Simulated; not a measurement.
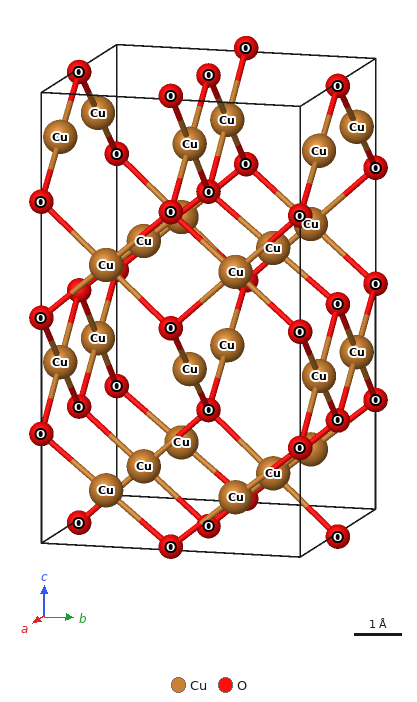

Figure 1. The structure as given in the input (ball-and-stick view of the cell 2 times as large as that of the calculation, set on its symmetry axes, seen slightly off an axis). Near neighbours in the crystal (not all of them lie inside the picture): Cu has 2 O at 1.87 Å; Cu has 4 O at 1.92 to 1.97 Å; O has 4 Cu at 1.87 to 1.97 Å.

**Single-point calculation of Cu₄O₃ (part 1 of 2)**

System: Cu₄O₃ (14 atoms in the cell).
Method: DFT, r2SCAN, PAW, plane waves, scalar-relativistic, spin-polarised.

The structure derives from an entry of the Crystallography Open Database. It belongs to a series of runs on one base structure; here: moments ++-+--+- scaled by 0.4, plain SCF. Figures and captions count atoms from 1; the log counts them from 0 in places.

What the program printed
```
Engine: dft, x86_64-unknown-linux-gnu
Pseudopotentials: kind: paw
Pseudopotential: Cu, paw, valence charge 19, recommended cutoff 500 eV (meta_gga), Cu.paw
Pseudopotential: O, paw, valence charge 6, recommended cutoff 500 eV (meta_gga), O.paw
Functional definition: r2SCAN
  parameter k0 = 0.174
  parameter k1 = 0.065
  parameter a1 = 4.9479
  exchange = r2scan_x(k0 = k0, k1 = k1, a1 = a1)
  correlation = r2scan_c
Crystal: 14 atoms, lattice volume = 169.194 Å³
Basis set: ecut = 500 eV, 4291 PW (Γ), exchange–correlation on 192×192×192 points (64 copies of the dense FFT grid, shifted against one another)
Bands: 115, of which v1, the nominal top of the filled ones, is band 94 counted from 1 (93 counted from 0)
Symmetry: 4 space group operations
Space group: C2/m (ITA 12), of the structure as read, at distance tolerance 5.5e-5 Å
Magnetic group: BNS 12.58 (UNI 65), of the structure as read, at distance tolerance 5.5e-5 Å
k-points: 10 of 27
Non-local potential: Cu, projectors of the file, l = 0: 3, l = 1: 2, l = 2: 3, l = 3: 1
Non-local potential: O, projectors of the file, l = 0: 2, l = 1: 2, l = 2: 1
PAW form: soft (Blöchl's): semilocal exchange-correlation on the pseudo side does not see the compensation charge
PAW frozen core: Cu, regenerated for the run's functional (the file was generated under x = pbe(κ = 0.804, μ = 0.2195149727645171), c = pbe(β = 0.06672455060314922))
PAW frozen core: O, regenerated for the run's functional (the file was generated under x = pbe(κ = 0.804, μ = 0.2195149727645171), c = pbe(β = 0.06672455060314922))
PAW one-centre angular grid: Cu, 590 points (default); XC on 160 Gauss nodes
PAW one-centre angular grid: O, 302 points (default); XC on 160 Gauss nodes
Initial density: superposition of atomic densities (chi_scale 0.1, normalization cell, long waves kept (reshape's long-wave potential 0.16 eV rms))
Starting moments: Σ|m| = 3.2 μB on 8 of 14 sites
Starting magnetic order: compensated ferrimagnet; no operation exchanges its spin sublattices
Initial wavefunctions: pseudopotential atomic-orbital guess
Functional: x = r2scan, c = r2scan; τ floored in thin density (d = 2e-4 eV/Å³)
SCF iter   1: F=-56448.509241 eV  HF=-56453.337855 eV  |F-HF|=4.83e0  |Δ(HF+E_count)|=         —  Δρ=5.38e-2 (↑4.03e-2 ↓5.38e-2)  dr2=7.35e0  dr2_τ=5.17e-2  dr2_m=1.34e0  M=-0.633 μB ∫|m|=1.387 μB  β_m=0.30  ethr=3.10e-3  ⟨swp⟩=5.2  Hψ=7454  notcnv=0  defer=47
preconditioner: auto → Kerker (q_TF=auto, 2.777 Å⁻¹)  [metal: Δε(μ)=0.007 eV  Ē_g=11.729 eV  σ=0.050 eV  W_gap=0.03  n_scr=60 (ndim 8)  ℏωp=31.8 eV  f_vac=0.010  D(μ)=9.60/eV (n_scr^D=88)]
spin=Collinear: Kerker preconditioning applied to the charge; magnetization (m = ρ↑ − ρ↓) channel mixes plain (no charge-response kernel on spin).
SCF iter   2: F=-56453.421246 eV  HF=-56453.483912 eV  |F-HF|=6.27e-2  |Δ(HF+E_count)|=   1.46e-1  Δρ=3.03e-2 (↑3.03e-2 ↓2.70e-2)  dr2=1.72e0  dr2_τ=2.68e-2  dr2_m=6.32e-1  M=-0.854 μB ∫|m|=1.653 μB  β_m=0.30  ethr=3.10e-3  ⟨swp⟩=2.0  Hψ=3595  notcnv=0  defer=212  κ⁻¹=1.0e0(r=1)
SCF iter   3: F=-56453.540153 eV  HF=-56453.944186 eV  |F-HF|=4.04e-1  |Δ(HF+E_count)|=   4.60e-1  Δρ=2.28e-2 (↑2.28e-2 ↓2.19e-2)  dr2=1.43e0  dr2_τ=9.97e-3  dr2_m=3.95e-1  M=-1.064 μB ∫|m|=2.027 μB  β_m=0.30  ethr=9.16e-4  ⟨swp⟩=2.0  Hψ=2833  notcnv=0  defer=242  κ⁻¹=1.2e-1(r=2)
SCF iter   4: F=-56453.913237 eV  HF=-56454.207337 eV  |F-HF|=2.94e-1  |Δ(HF+E_count)|=   2.63e-1  Δρ=2.33e-2 (↑2.33e-2 ↓1.37e-2)  dr2=9.45e-1  dr2_τ=5.76e-3  dr2_m=3.44e-1  M=-1.374 μB ∫|m|=2.318 μB  β_m=0.30  ethr=7.59e-4  ⟨swp⟩=2.0  Hψ=2317  notcnv=0  defer=242  κ⁻¹=3.6e-2(r=3)
SCF iter   5: F=-56454.403997 eV  HF=-56454.378169 eV  |F-HF|=2.58e-2  |Δ(HF+E_count)|=   1.71e-1  Δρ=1.64e-2 (↑1.64e-2 ↓1.54e-2)  dr2=2.98e-1  dr2_τ=3.55e-3  dr2_m=3.28e-1  M=-1.518 μB ∫|m|=2.644 μB  β_m=0.30  ethr=5.03e-4  ⟨swp⟩=2.5  Hψ=3326  notcnv=0  defer=243  κ⁻¹=2.3e-2(r=4)
SCF iter   6: F=-56454.522492 eV  HF=-56454.395093 eV  |F-HF|=1.27e-1  |Δ(HF+E_count)|=   1.69e-2  Δρ=1.42e-2 (↑1.42e-2 ↓1.39e-2)  dr2=1.17e-1  dr2_τ=3.34e-3  dr2_m=2.66e-1  M=-1.648 μB ∫|m|=2.837 μB  β_m=0.30  ethr=1.58e-4  ⟨swp⟩=2.1  Hψ=3654  notcnv=0  defer=242  κ⁻¹=8.0e-3(r=5)
SCF iter   7: F=-56454.588071 eV  HF=-56454.470904 eV  |F-HF|=1.17e-1  |Δ(HF+E_count)|=   7.58e-2  Δρ=1.34e-2 (↑1.23e-2 ↓1.34e-2)  dr2=7.85e-2  dr2_τ=2.60e-3  dr2_m=2.29e-1  M=-1.739 μB ∫|m|=3.030 μB  β_m=0.30  ethr=6.24e-5  ⟨swp⟩=2.0  Hψ=2519  notcnv=0  defer=243  κ⁻¹=1.1e-3(r=6)
SCF iter   8: F=-56454.569443 eV  HF=-56454.566461 eV  |F-HF|=2.98e-3  |Δ(HF+E_count)|=   9.56e-2  Δρ=1.13e-2 (↑8.67e-3 ↓1.13e-2)  dr2=1.06e-1  dr2_τ=1.70e-3  dr2_m=1.23e-1  M=-1.783 μB ∫|m|=3.085 μB  β_m=0.30  ethr=4.17e-5  ⟨swp⟩=2.1  Hψ=4147  notcnv=0  defer=243  κ⁻¹=8.5e-4(r=7)
SCF iter   9: F=-56454.645001 eV  HF=-56454.604545 eV  |F-HF|=4.05e-2  |Δ(HF+E_count)|=   3.81e-2  Δρ=9.74e-3 (↑8.45e-3 ↓9.74e-3)  dr2=3.06e-2  dr2_τ=1.24e-3  dr2_m=1.19e-1  M=-1.855 μB ∫|m|=3.230 μB  β_m=0.30  ethr=4.17e-5  ⟨swp⟩=2.8  Hψ=3894  notcnv=0  defer=244  κ⁻¹=5.8e-5(r=8)
SCF iter  10: F=-56454.670360 eV  HF=-56454.635513 eV  |F-HF|=3.48e-2  |Δ(HF+E_count)|=   3.10e-2  Δρ=8.59e-3 (↑7.74e-3 ↓8.59e-3)  dr2=2.19e-2  dr2_τ=9.17e-4  dr2_m=9.56e-2  M=-1.895 μB ∫|m|=3.329 μB  β_m=0.30  ethr=1.63e-5  ⟨swp⟩=1.7  Hψ=2405  notcnv=0  defer=244  κ⁻¹=2.4e-4(r=8)
SCF iter  11: F=-56454.690165 eV  HF=-56454.661250 eV  |F-HF|=2.89e-2  |Δ(HF+E_count)|=   2.57e-2  Δρ=7.25e-3 (↑6.95e-3 ↓7.25e-3)  dr2=3.30e-3  dr2_τ=6.90e-4  dr2_m=7.70e-2  M=-1.922 μB ∫|m|=3.414 μB  β_m=0.30  ethr=1.16e-5  ⟨swp⟩=2.0  Hψ=3866  notcnv=0  defer=244  κ⁻¹=1.0e-4(r=8)
SCF iter  12: F=-56454.697440 eV  HF=-56454.679602 eV  |F-HF|=1.78e-2  |Δ(HF+E_count)|=   1.84e-2  Δρ=7.05e-3 (↑7.05e-3 ↓6.11e-3)  dr2=1.12e-2  dr2_τ=5.74e-4  dr2_m=6.40e-2  M=-1.951 μB ∫|m|=3.493 μB  β_m=0.30  ethr=1.75e-6  ⟨swp⟩=2.1  Hψ=3966  notcnv=0  defer=244  κ⁻¹=1.8e-4(r=8)
SCF iter  13: F=-56454.702607 eV  HF=-56454.692757 eV  |F-HF|=9.85e-3  |Δ(HF+E_count)|=   1.32e-2  Δρ=5.93e-3 (↑5.93e-3 ↓5.00e-3)  dr2=9.87e-3  dr2_τ=4.04e-4  dr2_m=4.36e-2  M=-1.965 μB ∫|m|=3.540 μB  β_m=1.20  ethr=1.75e-6  ⟨swp⟩=2.0  Hψ=3268  notcnv=0  defer=244
Mixer restart at iter 13: flushing history
spin-set hold released at iteration 13 (site moments contracting): the magnetisation degrees of freedom join the quasi-Newton model from the next iteration; the mixer history was flushed
SCF iter  14: F=-56454.709383 eV  HF=-56454.671603 eV  |F-HF|=3.78e-2  |Δ(HF+E_count)|=   2.12e-2  Δρ=1.14e-3 (↑7.06e-4 ↓1.14e-3)  dr2=4.33e-3  dr2_τ=5.30e-5  dr2_m=2.32e-4  M=-1.977 μB ∫|m|=3.606 μB  β_m=1.20  ethr=1.75e-6  ⟨swp⟩=2.0  Hψ=4065  notcnv=0  defer=244  κ⁻¹=1.0e0(r=1)
SCF iter  15: F=-56454.711558 eV  HF=-56454.694562 eV  |F-HF|=1.70e-2  |Δ(HF+E_count)|=   2.30e-2  Δρ=9.51e-4 (↑9.51e-4 ↓7.36e-4)  dr2=3.33e-3  dr2_τ=9.43e-6  dr2_m=3.39e-4  M=-1.981 μB ∫|m|=3.631 μB  β_m=1.20  ethr=1.75e-6  ⟨swp⟩=2.0  Hψ=4194  notcnv=0  defer=244  κ⁻¹=8.0e-3(r=2)
SCF iter  16: F=-56454.714115 eV  HF=-56454.711549 eV  |F-HF|=2.57e-3  |Δ(HF+E_count)|=   1.70e-2  Δρ=4.48e-4 (↑4.27e-4 ↓4.48e-4)  dr2=1.66e-3  dr2_τ=5.21e-6  dr2_m=1.87e-5  M=-1.988 μB ∫|m|=3.681 μB  β_m=1.20  ethr=1.75e-6  ⟨swp⟩=2.0  Hψ=4080  notcnv=0  defer=244  κ⁻¹=2.1e-3(r=3)
SCF iter  17: F=-56454.714633 eV  HF=-56454.714169 eV  |F-HF|=4.64e-4  |Δ(HF+E_count)|=   2.62e-3  Δρ=3.54e-4 (↑3.54e-4 ↓3.22e-4)  dr2=6.04e-4  dr2_τ=2.79e-6  dr2_m=3.24e-5  M=-1.992 μB ∫|m|=3.718 μB  β_m=1.20  ethr=8.84e-7  ⟨swp⟩=2.0  Hψ=4297  notcnv=0  defer=244  κ⁻¹=1.0e-3(r=4)
SCF iter  18: F=-56454.715095 eV  HF=-56454.715123 eV  |F-HF|=2.80e-5  |Δ(HF+E_count)|=   9.54e-4  Δρ=1.66e-4 (↑1.64e-4 ↓1.66e-4)  dr2=1.96e-4  dr2_τ=1.16e-6  dr2_m=9.58e-6  M=-1.990 μB ∫|m|=3.698 μB  β_m=1.20  ethr=3.21e-7  ⟨swp⟩=2.0  Hψ=4098  notcnv=0  defer=244  κ⁻¹=5.5e-4(r=5)
SCF iter  19: F=-56454.715099 eV  HF=-56454.714670 eV  |F-HF|=4.29e-4  |Δ(HF+E_count)|=   4.53e-4  Δρ=1.06e-4 (↑9.17e-5 ↓1.06e-4)  dr2=8.79e-5  dr2_τ=3.22e-7  dr2_m=5.45e-6  M=-1.989 μB ∫|m|=3.689 μB  β_m=1.20  ethr=1.04e-7  ⟨swp⟩=2.0  Hψ=4016  notcnv=0  defer=244  κ⁻¹=2.3e-4(r=6)
SCF iter  20: F=-56454.715112 eV  HF=-56454.715117 eV  |F-HF|=4.80e-6  |Δ(HF+E_count)|=   4.47e-4  Δρ=8.44e-5 (↑6.80e-5 ↓8.44e-5)  dr2=3.67e-5  dr2_τ=1.53e-7  dr2_m=4.33e-7  M=-1.989 μB ∫|m|=3.697 μB  β_m=1.20  ethr=4.67e-8  ⟨swp⟩=2.0  Hψ=3952  notcnv=0  defer=244  κ⁻¹=8.4e-5(r=7)
SCF iter  21: F=-56454.715116 eV  HF=-56454.715067 eV  |F-HF|=4.86e-5  |Δ(HF+E_count)|=   4.96e-5  Δρ=3.80e-5 (↑3.50e-5 ↓3.80e-5)  dr2=6.44e-6  dr2_τ=4.43e-8  dr2_m=2.76e-7  M=-1.990 μB ∫|m|=3.703 μB  β_m=1.20  ethr=1.95e-8  ⟨swp⟩=2.0  Hψ=3952  notcnv=0  defer=244  κ⁻¹=3.2e-5(r=8)
SCF iter  22: F=-56454.715113 eV  HF=-56454.715038 eV  |F-HF|=7.54e-5  |Δ(HF+E_count)|=   2.94e-5  Δρ=4.15e-5 (↑3.01e-5 ↓4.15e-5)  dr2=3.59e-6  dr2_τ=2.07e-8  dr2_m=5.59e-7  M=-1.990 μB ∫|m|=3.704 μB  β_m=1.20  ethr=3.42e-9  ⟨swp⟩=2.0  Hψ=3895  notcnv=0  defer=244  κ⁻¹=2.8e-4(r=8)
SCF iter  23: F=-56454.715122 eV  HF=-56454.715106 eV  |F-HF|=1.58e-5  |Δ(HF+E_count)|=   6.84e-5  Δρ=2.39e-5 (↑1.92e-5 ↓2.39e-5)  dr2=1.52e-6  dr2_τ=9.56e-9  dr2_m=1.75e-7  M=-1.990 μB ∫|m|=3.702 μB  β_m=1.20  ethr=1.91e-9  ⟨swp⟩=2.0  Hψ=3952  notcnv=0  defer=244  κ⁻¹=1.0e-4(r=8)
SCF iter  24: F=-56454.715124 eV  HF=-56454.715124 eV  |F-HF|=6.40e-7  |Δ(HF+E_count)|=   1.72e-5  Δρ=9.92e-6 (↑9.92e-6 ↓9.89e-6)  dr2=3.10e-7  dr2_τ=4.60e-9  dr2_m=1.80e-8  M=-1.990 μB ∫|m|=3.700 μB  β_m=1.20  ethr=8.06e-10  ⟨swp⟩=2.0  Hψ=3952  notcnv=0  defer=244  κ⁻¹=1.2e-4(r=8)
SCF iter  25: F=-56454.715124 eV  HF=-56454.715123 eV  |F-HF|=9.89e-7  |Δ(HF+E_count)|=   2.56e-7  Δρ=5.95e-6 (↑5.69e-6 ↓5.95e-6)  dr2=1.06e-7  dr2_τ=1.84e-9  dr2_m=4.04e-9  M=-1.990 μB ∫|m|=3.700 μB  β_m=1.20  ethr=1.65e-10  ⟨swp⟩=2.0  Hψ=3899  notcnv=0  defer=244  κ⁻¹=1.4e-4(r=8)
SCF iter  26: F=-56454.715124 eV  HF=-56454.715124 eV  |F-HF|=6.62e-7  |Δ(HF+E_count)|=   4.07e-7  Δρ=4.23e-6 (↑3.27e-6 ↓4.23e-6)  dr2=4.89e-8  dr2_τ=6.12e-10  dr2_m=3.40e-9  M=-1.990 μB ∫|m|=3.700 μB  β_m=1.20  ethr=5.32e-11  ⟨swp⟩=12.6  Hψ=14797  notcnv=0  κ⁻¹=1.9e-4(r=8)
SCF iter  27: F=-56454.715124 eV  HF=-56454.715124 eV  |F-HF|=5.97e-8  |Δ(HF+E_count)|=   6.83e-7  Δρ=2.23e-6 (↑2.11e-6 ↓2.23e-6)  dr2=1.77e-8  dr2_τ=1.60e-10  dr2_m=7.41e-10  M=-1.990 μB ∫|m|=3.700 μB  ethr=2.60e-11  ⟨swp⟩=7.3  Hψ=12492  notcnv=0
WARN: the starting moments, 3.2 μB in size (8 sites), cancel, and the state that the SCF closed on does not: its net magnetisation is 2.0e0 μB in size, over 0.1 of its absolute magnetisation of 3.6e0 μB. That can be the system's own (a ferrimagnet, charge order, parts that are not each other's image, a moment on a site that was given none, an odd count of electrons). If an antiferromagnet was meant, this may not be its state of lowest energy; this SCF does not show which is lower. To compare, run with the total held at zero (magnetization.initial_magnetization: 0 with magnetization.spin_locking.lock_magnetization: hard), from starting moments near the sizes expected that add up to zero. To try another start: change the starting moments (crystal.atoms[].spin, magnetization.per_species, magnetization.initial_magnetization, or on a non-collinear deck that types none of these the spinor_matrix: blocks that start its atoms; where the total moment is fixed, keep their sum and leave initial_magnetization as it is; typed ones take the place of any that the run laid by itself, positive ones on a crystal's lanthanoids without a Hubbard term where scf.initial_density.shell_occupations: [] is typed); see also scf.mixing.spin_hold.
SCF 1 converged in 27 iterations: F = -56454.715124 eV  dr2 = 1.77e-8
  greatest PAW one-centre occupation: 1.000 electrons in one spin orbital (limit 2), on the Cu atom at site 2 (counted from 0), in its partial waves of l = 0
```

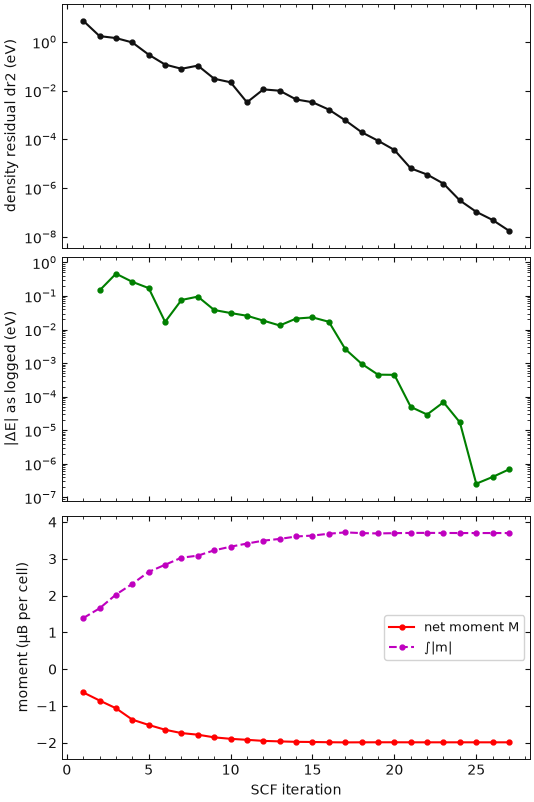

Figure 2. Convergence of the self-consistent field: density residual dr2, size of the energy change and magnetic moment against the SCF iteration. The residual comes down, with one marked jump up, by a factor of about 3, at step 12. The net moment goes from −0.6 to −2.0 μB per cell.

```
this state was not tested for a lower state beside it, because the mixer in use, unlike msr1, does not test its closes by its own steps (another_mixer; see scf.mixing.algorithm and scf.lower_state_search)
SCF converged after 27 iterations
Magnetization: -1.9898 μB (93.0051 up, 94.9949 down)
Absolute magnetization: 3.7041 μB (∫|ρ↑−ρ↓|, with the PAW one-centre terms)
Spin contamination: 0.8275 ħ² per cell (⟨S²⟩ above its minimum at these occupations)
Per-site moments (μB) at R_I (Å): [(-0.0418501762386222, 0.7702481347450869), (-0.0006705119054386391, 0.7702481347450869), (-0.038976469162837216, 0.7702481347450871), (-0.0006705119054387198, 0.7702481347450871), (-0.6094595888438626, 0.790315209348114), (-0.6036774353802646, 0.7903152093481137), (0.5590677186146168, 0.7903152093481136), (-0.6036774353802647, 0.790315209348114), (-0.16433111530032268, 0.7702481347450871), (-0.005000054021980931, 0.7702481347450871), (-0.16433111530032266, 0.7702481347450869), (-0.005000054021980738, 0.7702481347450869), (-0.15893496352257325, 0.7903152093481136), (-0.15893496352257314, 0.790315209348114)]
Free energy (F): -56454.715124 eV
Harris-Foulkes:  -56454.715124 eV  (|F-HF|=5.97e-8)
Internal energy: -56454.712363 eV  (E = F + TS)
E sigma→0 (E₀):  -56454.713744 eV
Entropy (-TS):   -0.002761 eV (-0.197 meV/atom)
Fermi energy:    10.646018 eV
--- Per-component energies (eV) ---
  E_band       = -3991.034038
  E_kinetic    = 3429.401339
  E_local      = -40590.053861  (includes V_loc(G=0)·N_el)
  E_nonlocal   = 3460.401661
  E_hartree    = 17674.881549
  E_xc         = -1096.264697
  E_vxc        = -1606.319999  (∫ρ·V_xc dr)
  E_paw        = -14383.159821  (= ΣΔE_a)
  E_vpaw       = -4142.711615  (= ΣTr[D̂ρ^β])
  E_aug_tail   = 0.007239  (compensation charges beyond the density's cutoff)
  E_vtau       = 108.470203  (kinetic-family band-sum trace: ∫τ·v_τ [+ j·A + Jᵃ·Aᵃ] dr)
  E_ewald      = -24947.325263
  E_core_change = -2.600509  (= ΣΔE_core)
  E_smearing   = -0.002761  (= −TS)
  E_closure    = 0.000000  (closes the sum)
  Σ components = -56454.715124   (vs F -56454.715124, Δ=0.00e0)
--- Forces (eV/Å), atoms counted from 1 ---
  atom   1  Cu     0.00000000     0.00000000     0.00000000
  atom   2  Cu     0.00000000     0.00000000     0.00000000
  atom   3  Cu     0.00000000     0.00000000     0.00000000
  atom   4  Cu     0.00000000     0.00000000     0.00000000
  atom   5  Cu     0.00000000     0.00000000     0.00000000
  atom   6  Cu     0.00000000     0.00000000     0.00000000
  atom   7  Cu     0.00000000     0.00000000     0.00000000
  atom   8  Cu     0.00000000     0.00000000     0.00000000
  atom   9  O      0.00000000     0.00061047    -0.73989207
  atom  10  O      0.00000000    -0.07091306    -0.60097866
  atom  11  O      0.00000000    -0.00061047     0.73989207
  atom  12  O      0.00000000     0.07091306     0.60097866
  atom  13  O      0.00000000     0.13127570     0.15364856
  atom  14  O      0.00000000    -0.13127570    -0.15364856
  max |Σ_I F_I| component: 1.11e-16 eV/Å
--- Stress (GPa, compression-positive) ---
       -3.278389       0.000000       0.000000
        0.000000      -3.175367       0.149219
        0.000000       0.149189      -3.345190
  P = ⅓ Tr σ = -3.2663 GPa (-32.663 kbar)
--- Band table (eV; the first three rows and the last of 20) ---
```

The run behind this (14 atoms in its input) took 27 s of wall time on 4 threads of Intel Xeon Platinum 8559C (Emerald Rapids), with a peak memory of 1.5 GiB. Command: `dft run input.yaml --threads 4 --pin off --max-ram 9216MiB --backend cpu --events-out ev --progress --plain --runs-dir out`. The host was shared, so the time is rough. The program was a development build.
